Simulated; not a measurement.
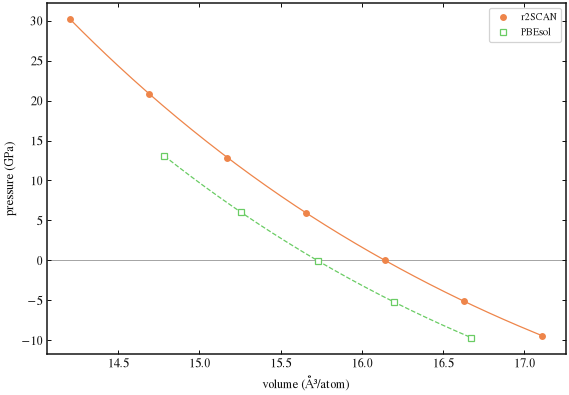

Plotted: pressure against volume, with one curve for each functional, for Zr₂N (space group P4_2/mnm).

How it was computed, with an electronic-structure code: third-order Birch-Murnaghan fit to density functional energies at scaled volumes of the given relaxed cell, shape and atoms relaxed at each volume (as far as symmetry leaves them free); energies count from the fitted minimum; plane waves with PAW datasets, Γ-centred k mesh. All runs: no spin polarisation.

- k mesh: 8×8×10
- occupations: Gaussian
- smearing width: 0.1 eV

Settings that differ: r2SCAN: wave cutoff 500 eV; PBEsol: wave cutoff 420 eV.

Q: Order the curves by fitted equilibrium volume, smallest first.

A: PBEsol 15.73, r2SCAN 16.14 Å³/atom.

Q: Order the curves by fitted bulk modulus, smallest first.

A: r2SCAN 183, PBEsol 187 GPa.

The computed values:

r2SCAN:
```tsv
volume (Å³/atom)	pressure (GPa)
14.205	30.16
14.689	20.88
15.173	12.86
15.657	5.94
16.142	0.00
16.626	-5.09
17.110	-9.43
```

PBEsol:
```tsv
volume (Å³/atom)	pressure (GPa)
14.785	13.05
15.257	6.01
15.729	-0.05
16.201	-5.24
16.673	-9.67
```

Cost: 12 of the runs behind this (inputs of 6 atoms) needed 59 s to 3.5 min of wall time each (median 2.1 min), on 1 to 2 threads of various AMD EPYC, Arm Neoverse and Intel Xeon processors. The hosts were shared, and the program was a development build.
